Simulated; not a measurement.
Band-structure calculation, with input and output: AgI (part 1 of 2)

- system: AgI (P4/nmm, 4 atoms in the cell)
- method: DFT, PBE with spin-orbit coupling, plane waves, PAW

The structure derives from a Materials Project entry. The geometry comes from this level: r2scan-rvv10. Figures and captions count atoms from 1; the log counts them from 0 in places.

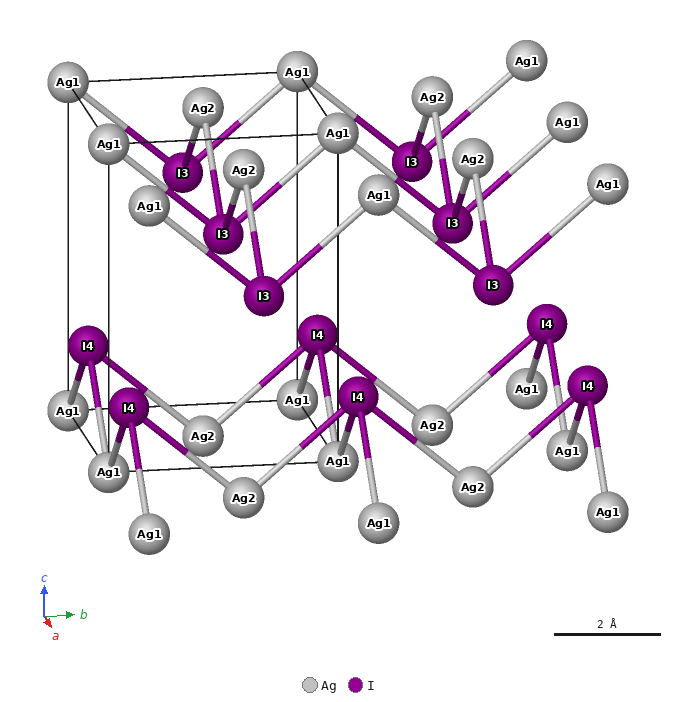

*The structure as given in the input (ball-and-stick view of the cell of the calculation, repeated 2 × 2 × 1, seen slightly off an axis; atoms are numbered from 1 in the order of the input).*

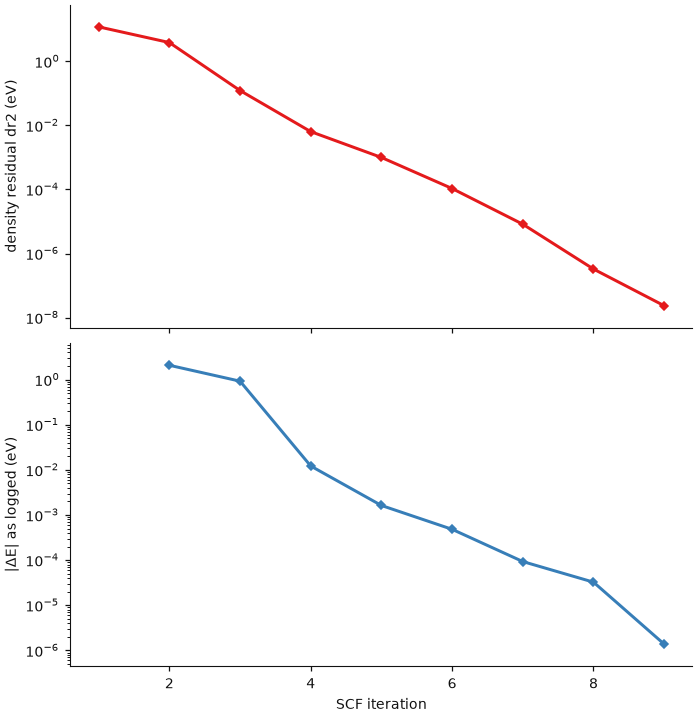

*Convergence of the self-consistent field: density residual dr2 and size of the energy change against the SCF iteration.*

The residual falls at every step.

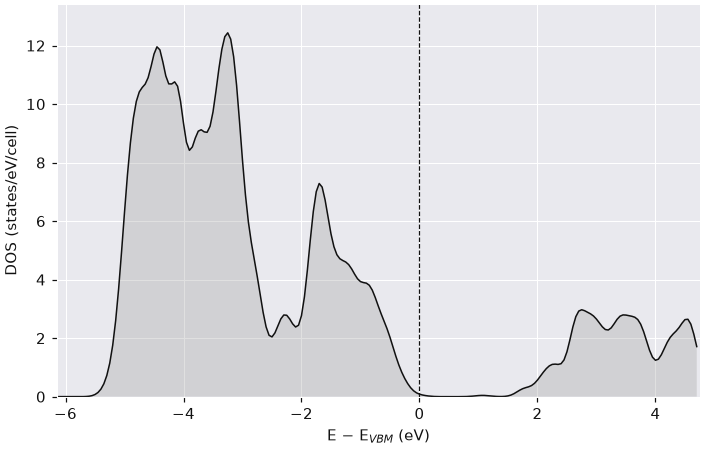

*Density of states (the curve is built from the levels of the k mesh with Gaussians 0.3 eV wide, which also blur the band edges), with energies from the valence-band top.*

There is a gap of 1.07 eV on the k-point mesh. Small ripples come from the finite k-point mesh.

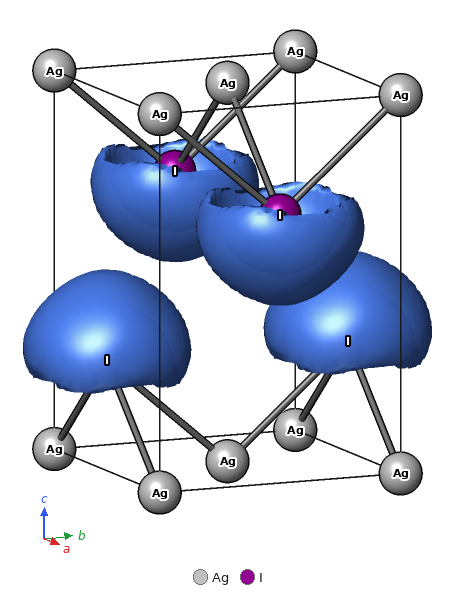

*Isosurface of the electron localisation function at 0.7 (blue), seen slightly off an axis. Core shells and regions of very low density are left out. Sticks mark near contacts. The outline is the cell set on symmetry axes.*

Values along some short contacts: Ag–I (2.89 Å): the ELF peaks at about 0.65 in the valence shell of I, 1.1 Å from its nucleus, and drops to about 0.15 between the two atoms. In a PAW calculation such maps are meaningful between the atoms, not at the nuclei.

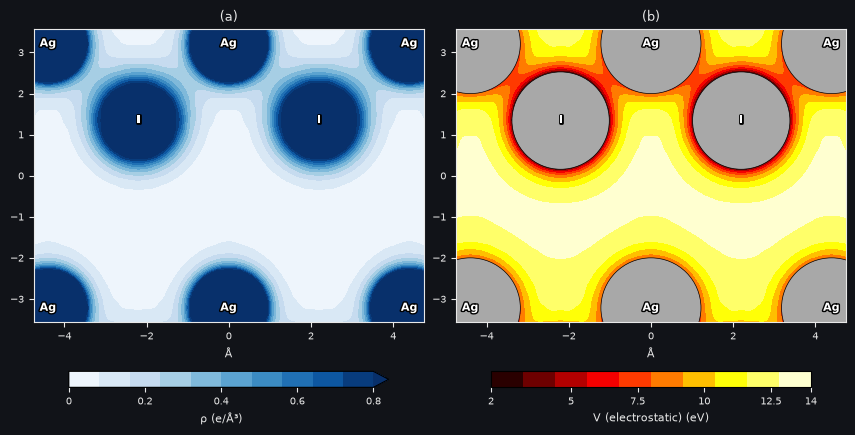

*(a) valence electron density; (b) electrostatic potential (local pseudopotential plus Hartree) felt by an electron on the (010) plane of the conventional cell. Grey discs, where drawn, cover atomic cores.*

Atoms in the plane: Ag and I. Ag–I (2.89 Å): ρ is about 0.29 e/Å³ halfway. Away from the nuclei the density in this plane falls to 0.003 e/Å³ at its lowest. Outside the cores the potential energy rises away from the atoms and is highest about 2.6 Å from the nearest atoms; outside the discs it spans about 10 eV, and its zero is arbitrary.

The input that produced these results follows, with the program's output.

## Input file
```yaml
crystal:
  lattice:
    - [4.3953279673, 0.0, 0.0]
    - [0.0, 4.3953279673, 0.0]
    - [0.0, 0.0, 6.4313930436]
  atoms:
    - { symbol: Ag, position: [0.0, 0.0, 0.0] }
    - { symbol: Ag, position: [0.5, 0.5, 0.0] }
    - { symbol: I, position: [0.0, 0.5, 0.7086198021] }
    - { symbol: I, position: [0.5, 0.0, 0.2913801979] }
kpoints:
  mp_grid: { grid: [6, 6, 4] }
  band_path:
    path:
      - [0.0, 0.0, 0.0]
      - [0.0, 0.5, 0.0]
      - [0.5, 0.5, 0.0]
      - [0.0, 0.0, 0.5]
      - [0.0, 0.5, 0.5]
      - [0.5, 0.5, 0.5]
    npoints: 1
hamiltonian:
  xc: pbe
scf:
  occupations: { method: fixed }
  n_extra_bands: 10
magnetization:
  noncollinear: true
  spin_orbit: true
output:
  forces: true
  stress: true
  eigenvalues: true
  write_density: true
  write_potential: true
  elf: true
  volumetric_format: npy
```

Launch command:
```bash
dft run input.yaml --threads 2 --pin off --max-ram 2211MiB --backend cpu --events-out ev --progress --plain --runs-dir out
```

## Output
```
scf.n_extra_bands = 10 over 72 filled bands (N_el = 72.0): the run solves 82 bands
Engine: dft, aarch64-unknown-linux-gnu
Pseudopotentials: kind: paw_fr
Pseudopotential: Ag, paw_fr, valence charge 19, recommended cutoff 420 eV (normal), Ag.paw#standard-fr
Pseudopotential: I, paw_fr, valence charge 17, recommended cutoff 420 eV (normal), I.paw#standard-fr
Functional definition: PBE
  parameter kappa = 0.804
  parameter beta = 0.06672455060314922
  exchange = pbe_x(kappa = kappa, mu = beta*pi^2/3)
  correlation = pbe_c(beta = beta)
non-collinear run that drives no moment, with spin-orbit: no starting moment large enough to seed its density (crystal.atoms[].spin), no starting occupations that ask for one, no magnetisation constraint and no magnetic field, so the semilocal B_xc is pinned to zero
Crystal: 4 atoms, lattice volume = 124.247 Å³
Basis set: ecut = 420 eV, 2445 PW (Γ), exchange–correlation on 60×60×90 points (8 copies of the dense FFT grid, shifted against one another)
Bands: 82, of which v1, the nominal top of the filled ones, is band 72 counted from 1 (71 counted from 0)
Symmetry: 16 space group operations + 16 with time reversal
Magnetic group: BNS 129.412 (UNI 1072), of the structure as read, at distance tolerance 5.0e-5 Å
k-points: 30 of 144
Projection manifold: j_resolved (fully-relativistic pseudo-atomic orbitals)
Non-local potential: Ag, projectors of the file, l = 0: 3, l = 1: 4, l = 2: 4, l = 3: 2
Non-local potential: I, projectors of the file, l = 0: 2, l = 1: 4, l = 2: 4, l = 3: 4
PAW form: soft (Blöchl's): semilocal exchange-correlation on the pseudo side does not see the compensation charge
PAW one-centre angular grid: Ag, 590 points (default); XC on 96 Gauss nodes
PAW one-centre angular grid: I, 590 points (default); XC on 96 Gauss nodes
Initial density: superposition of atomic densities (chi_scale 0.1, normalization cell, long waves kept (reshape's long-wave potential 0.14 eV rms))
Initial wavefunctions: pseudopotential atomic-orbital guess
Functional: x = pbe(κ = 0.804, μ = 0.2195149727645171), c = pbe(β = 0.06672455060314922)
SCF iter   1: F=—  HF=-30221.648565 eV  |F-HF|=—  |Δ(HF+E_count)|=         —  Δρ=5.62e-2  dr2=1.20e1  dr2_m=0.00e0 (ungated)  ethr=3.10e-3  |M|=0.00e0 ∫|m|=0.00e0 μB  |m|>n=0.0e0 m-floor=0.0e0 τ_xc=0.0e0  β_m=0.30  ⟨swp⟩=6.3  Hψ=4917  notcnv=0  defer=168
preconditioner: auto → Resta (q_TF=auto, 2.491 Å⁻¹)  ε∞=5.1  [insulator: Δε(μ)=0.597 eV  Ē_g=9.910 eV  n_scr=36 (ndim 8)  ℏωp=20.0 eV  f_vac=0.138  ε∞_Penn≈5.1]
spin=Noncollinear: Resta preconditioning applied to the charge; magnetization (m_x, m_y, m_z) channels mix plain (no charge-response kernel on spin).
SCF iter   2: F=—  HF=-30219.567267 eV  |F-HF|=—  |Δ(HF+E_count)|=    2.08e0  Δρ=2.75e-2  dr2=3.88e0  dr2_m=0.00e0 (ungated)  ethr=3.10e-3  |M|=0.00e0 ∫|m|=0.00e0 μB  |m|>n=0.0e0 m-floor=0.0e0 τ_xc=0.0e0  β_m=0.47  ⟨swp⟩=3.0  Hψ=2069  notcnv=0  defer=158
SCF iter   3: F=—  HF=-30218.642972 eV  |F-HF|=—  |Δ(HF+E_count)|=   9.24e-1  Δρ=7.27e-3  dr2=1.23e-1  dr2_m=0.00e0 (ungated)  ethr=3.10e-3  |M|=0.00e0 ∫|m|=0.00e0 μB  |m|>n=0.0e0 m-floor=0.0e0 τ_xc=0.0e0  β_m=0.61  ⟨swp⟩=3.6  Hψ=2054  notcnv=0  defer=160
SCF iter   4: F=—  HF=-30218.630789 eV  |F-HF|=—  |Δ(HF+E_count)|=   1.22e-2  Δρ=1.75e-3  dr2=6.41e-3  dr2_m=0.00e0 (ungated)  ethr=1.71e-4  |M|=0.00e0 ∫|m|=0.00e0 μB  |m|>n=0.0e0 m-floor=0.0e0 τ_xc=0.0e0  β_m=0.81  ⟨swp⟩=3.3  Hψ=2095  notcnv=0  defer=180
SCF iter   5: F=—  HF=-30218.632422 eV  |F-HF|=—  |Δ(HF+E_count)|=   1.63e-3  Δρ=6.93e-4  dr2=1.00e-3  dr2_m=0.00e0 (ungated)  ethr=8.90e-6  |M|=0.00e0 ∫|m|=0.00e0 μB  |m|>n=0.0e0 m-floor=0.0e0 τ_xc=0.0e0  β_m=0.90  ⟨swp⟩=2.6  Hψ=1791  notcnv=0  defer=180
SCF iter   6: F=—  HF=-30218.632905 eV  |F-HF|=—  |Δ(HF+E_count)|=   4.83e-4  Δρ=2.59e-4  dr2=1.07e-4  dr2_m=0.00e0 (ungated)  ethr=1.39e-6  |M|=0.00e0 ∫|m|=0.00e0 μB  |m|>n=0.0e0 m-floor=0.0e0 τ_xc=0.0e0  β_m=0.95  ⟨swp⟩=2.0  Hψ=1768  notcnv=0  defer=180
SCF iter   7: F=—  HF=-30218.632998 eV  |F-HF|=—  |Δ(HF+E_count)|=   9.32e-5  Δρ=8.92e-5  dr2=8.22e-6  dr2_m=0.00e0 (ungated)  ethr=1.49e-7  |M|=0.00e0 ∫|m|=0.00e0 μB  |m|>n=0.0e0 m-floor=0.0e0 τ_xc=0.0e0  β_m=0.92  ⟨swp⟩=2.0  Hψ=2056  notcnv=0  defer=180
SCF iter   8: F=—  HF=-30218.632966 eV  |F-HF|=—  |Δ(HF+E_count)|=   3.26e-5  Δρ=1.50e-5  dr2=3.27e-7  dr2_m=0.00e0 (ungated)  ethr=1.14e-8  |M|=0.00e0 ∫|m|=0.00e0 μB  |m|>n=0.0e0 m-floor=0.0e0 τ_xc=0.0e0  β_m=0.94  ⟨swp⟩=2.3  Hψ=2188  notcnv=0  defer=172
SCF iter   9: F=-30218.632967 eV  HF=-30218.632967 eV  |F-HF|=1.05e-7  |Δ(HF+E_count)|=   1.38e-6  Δρ=3.92e-6  dr2=2.34e-8  dr2_m=0.00e0 (ungated)  ethr=1.39e-10  |M|=0.00e0 ∫|m|=0.00e0 μB  |m|>n=0.0e0 m-floor=0.0e0 τ_xc=0.0e0  ⟨swp⟩=22.3  Hψ=11188  notcnv=0
SCF 1 converged in 9 iterations: F = -30218.632967 eV  dr2 = 2.34e-8
  greatest PAW one-centre occupation: 1.000 electrons in one spin orbital (limit 2), on the Ag atom at site 1 (counted from 0), in its partial waves of l = 0
NSCF: frozen V_eff on 6 k-points
SCF converged after 9 iterations
Magnetization: |M| = 0.0000 μB,  M = (+0.0000, +0.0000, +0.0000) μB
Absolute magnetization: 0.0000 μB (∫|m|)
  site 0: m = (+0.0000, +0.0000, +0.0000) μB, |m| = 0.0000 μB  (R = 1.19 Å)
  site 1: m = (+0.0000, +0.0000, +0.0000) μB, |m| = 0.0000 μB  (R = 1.19 Å)
  site 2: m = (+0.0000, +0.0000, +0.0000) μB, |m| = 0.0000 μB  (R = 1.19 Å)
  site 3: m = (+0.0000, +0.0000, +0.0000) μB, |m| = 0.0000 μB  (R = 1.19 Å)
Free energy (F): -30218.632967 eV
Harris-Foulkes:  -30218.632967 eV  (|F-HF|=1.05e-7)
Internal energy: -30218.632967 eV  (E = F + TS)
E sigma→0 (E₀):  -30218.632967 eV
Fermi energy:    8.284957 eV
```

Timing: the run behind this (4 atoms in its input) took 50 s (wall time) on 2 threads of Arm Neoverse V1, with a peak memory of 0.89 GiB. The host was shared with other jobs. The program was a development build.
